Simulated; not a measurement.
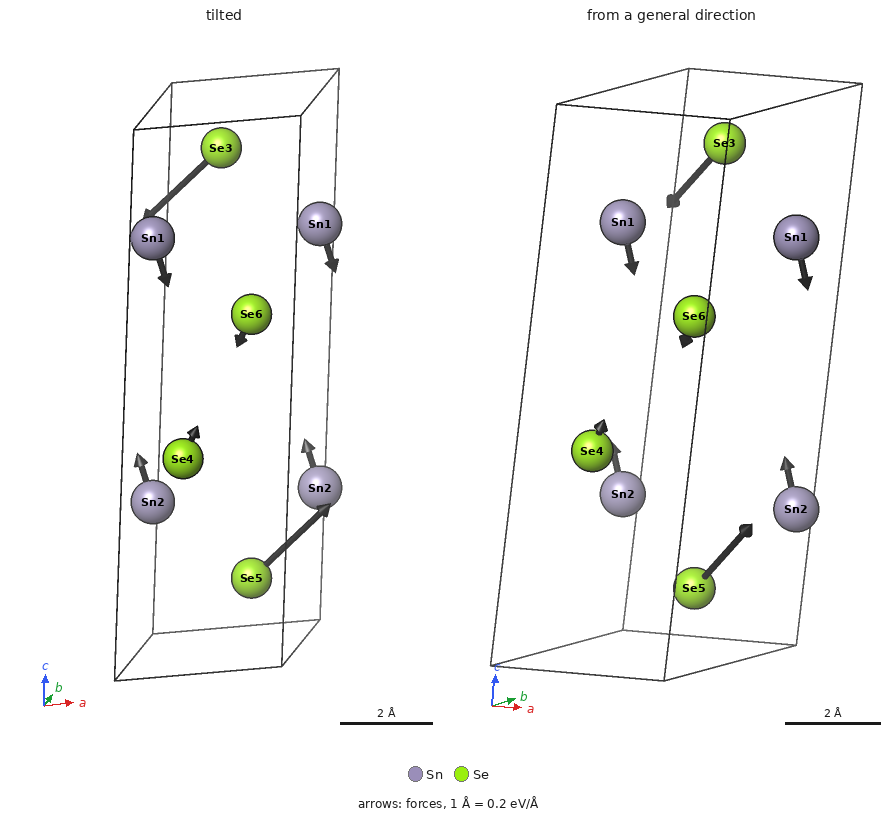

Structure drawing (spheres-only), viewed slightly off an axis and from a general direction. The simulation cell is drawn as a box. The arrows are the computed forces on the atoms.

System: SnSe$_{2}$. Computational set-up: unnamed code, DFT PBE+D3(BJ), scalar-relativistic, plane waves, PAW, 420 eV cutoff, 10×10×3 k-mesh, Gaussian smearing of 0.03 eV, no spin polarisation.

### Judging by the arrows, is the geometry relaxed?

No. The atoms still feel forces of up to about 0.42 eV/Å, far above a usual threshold of 0.01 to 0.03 eV/Å.

### Which atom is pushed hardest?

Se3 and Se5, about 0.42 eV/Å.

The structure was taken from a structure as deposited in the Crystallography Open Database. The cell was then strained or its atoms displaced on purpose. A calculation with the program used it as input.

Run time: the PBE+D3(BJ) single point behind this (6 atoms in its input) took 47 s of wall time on 2 threads of Intel Xeon Platinum 8259CL (Skylake/Cascade Lake), with a peak memory of 1.1 GiB. The host was shared, so the time is rough. The program was a development build.
